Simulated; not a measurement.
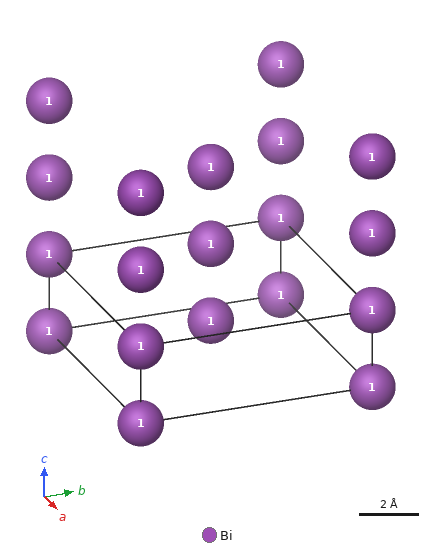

The starting point is a symmetric starting cell of Bi. Style: spheres-only. Shown: the conventional cell (2 times the calculation's cell), repeated 1 × 1 × 3 with one cell outlined, from a free direction. Lengths and directions refer to the drawn axes.

The calculation used DFT PBEsol, scalar-relativistic, plane waves, PAW. (plane-wave cutoff 420 eV; k-point mesh 16 × 16 × 16; occupations gaussian; smearing width 0.1 eV; no spin polarisation)

Now this is done to it. The cell is strained by +5.3 % along c and +3.8 % across it (volume +13.5 %), the atoms keeping their fractional coordinates. No relaxation follows. The starting cell wasn't computed here and needn't be at equilibrium, so the pressure needn't be due to the change alone.

Input file:
```yaml
crystal:
  lattice:
    - [-4.419734639, 4.419734639, 1.506541254]
    - [4.419734639, -4.419734639, 1.506541254]
    - [4.419734639, 4.419734639, -1.506541254]
  atoms:
    - { symbol: Bi, position: [0.0, 0.0, 0.0] }
basis:
  ecutwfc: 420
kpoints:
  mp_grid: { grid: [16, 16, 16] }
hamiltonian:
  xc: pbesol
scf:
  occupations: { method: gaussian, width: 0.1 }
output:
  forces: true
  stress: true
  eigenvalues: true
  populations: true
```

Question: What is the effect?

Answer: The pressure is −1.2 GPa (not all of it need come from the change, since the unchanged cell can be under pressure at this level too). The principal stresses (compression positive) are −3.4 GPa along c and −0.1 GPa across it. All forces vanish by symmetry. Some distances before and after: Bi–Bi 2.861 → 3.013 Å. The space group stays I4/mmm (No. 139).

Drawn alike, the variant:

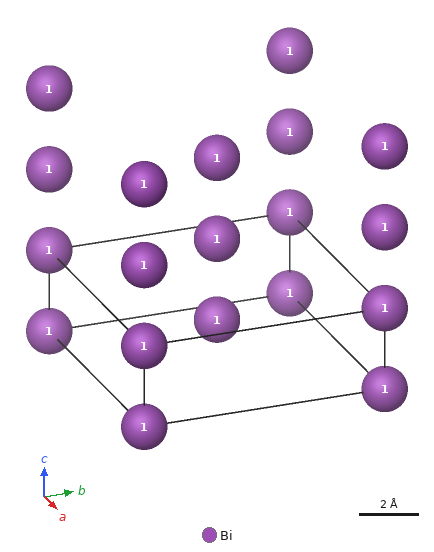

Time and hardware: the PBEsol single point behind this took 14 s on one thread (processor not recorded). The program was a development build.
